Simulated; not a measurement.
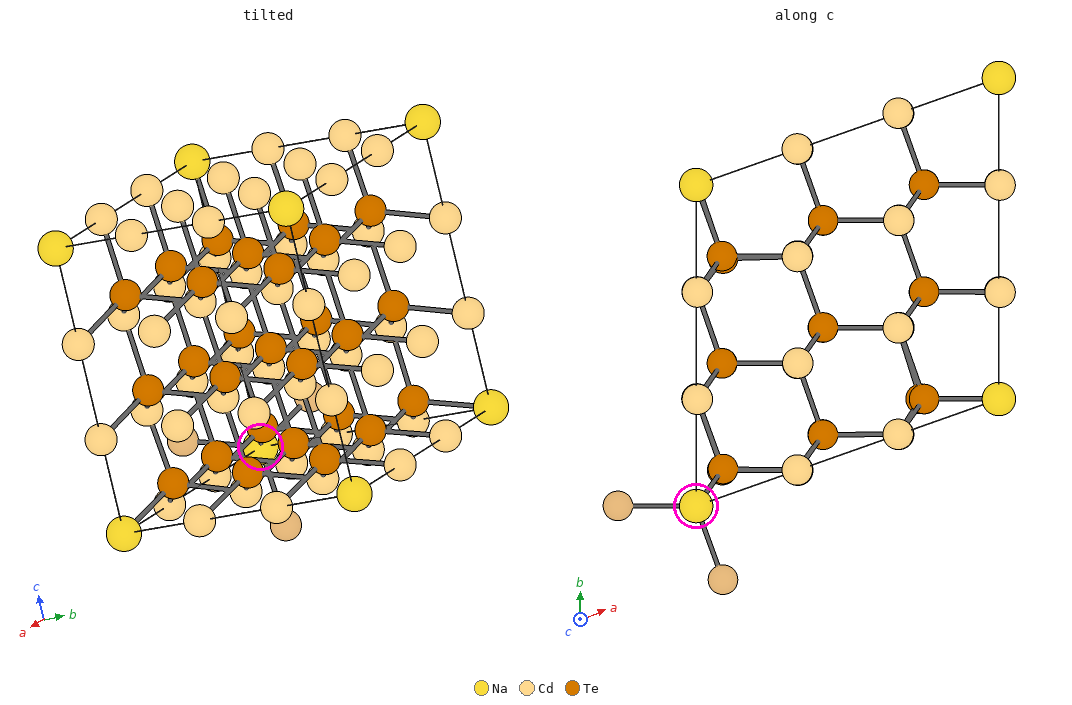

The crystal in a ball-and-stick representation, seen slightly off an axis and along the c axis. The edges of the simulation cell are marked. The neighbours of the ringed atom that lie outside the box are added in fainter colours.

Edges and angles: a = 14.04 Å, b = 14.04 Å, c = 14.04 Å, α = 60.00°, β = 60.00°, γ = 60.00°.

Contacts drawn as bonds: Cd–Te up to 3.61 Å, Na–Te up to 3.74 Å (cut-off distances).

The composition is NaCd26Te27.

> What does the coordination shell of Cd look like?

Four Te in a tetrahedral arrangement at about 2.8 to 2.9 Å.

> How do the bonded atoms link up through the crystal?

The bonds build a three-dimensional framework.

It goes back to a structure listed in the Materials Project, repeated into a supercell with a point defect put in. The atoms were relaxed in a fixed cell with DFT PBE, scalar-relativistic, plane waves, PAW.

The PBE relaxation behind this (54 atoms in its input) took 7.9 min on 8 threads of AMD EPYC 9R45 (Zen 5), with a peak memory of 16 GiB. The host was shared, and the program was a development build.
